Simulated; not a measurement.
Given this structure:

```
K Ni O
1.0
     3.97432    0.00000    0.00000
     0.00000    3.97432    0.00000
     0.00000    0.00000   12.90830
K Ni O
4 2 4
Direct
  0.50000 0.50000 0.15740
  0.00000 0.00000 0.34260
  0.00000 0.00000 0.65740
  0.50000 0.50000 0.84260
  0.00000 0.00000 0.00000
  0.50000 0.50000 0.50000
  0.50000 0.50000 0.36860
  0.00000 0.00000 0.13140
  0.00000 0.00000 0.86860
  0.50000 0.50000 0.63140
```

Q: Describe what this structure looks like.

A: Chemical formula K2NiO2. Its lattice is body-centred tetragonal, its space group I4/mmm (No. 139). Cell content 4 K, 2 Ni, 4 O; Z = 2. The coordination shell of K holds five O in a distorted square pyramidal arrangement at 2.73 to 2.83 Å. The neighbours of Ni are two O in a linear arrangement at 1.70 Å. The O atoms are each bonded to five K and one Ni in a distorted octahedral arrangement (2.73 to 2.83 Å to K, 1.70 Å to Ni). With all bonds counted the structure is a three-dimensional framework. Leaving out the bonds to K, what remains is separate NiO2 groups.

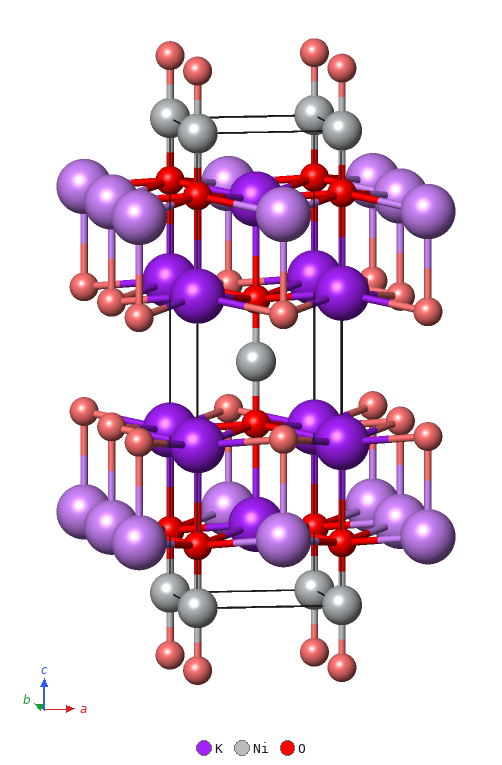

View slightly off an axis, drawn as a ball-and-stick model. The edges of the conventional unit cell are marked. Bonds that leave the box are completed with the atoms at their other ends, in fainter colours. Colours: potassium purple, nickel light grey, oxygen red.

Note that this is a structure as deposited in the Crystallography Open Database, scaled to 101.6 % of the listed volume, and that it hasn't been relaxed. It was run through an electronic-structure code as a DFT input.

At this level of theory the cell isn't at rest (force components up to 0.8 eV/Å), so its distances can differ from those at equilibrium, the more so the softer the solid.

Cost: the run behind this (10 atoms in its input) needed 2.8 min on 2 threads (processor not recorded). The program was a development build.
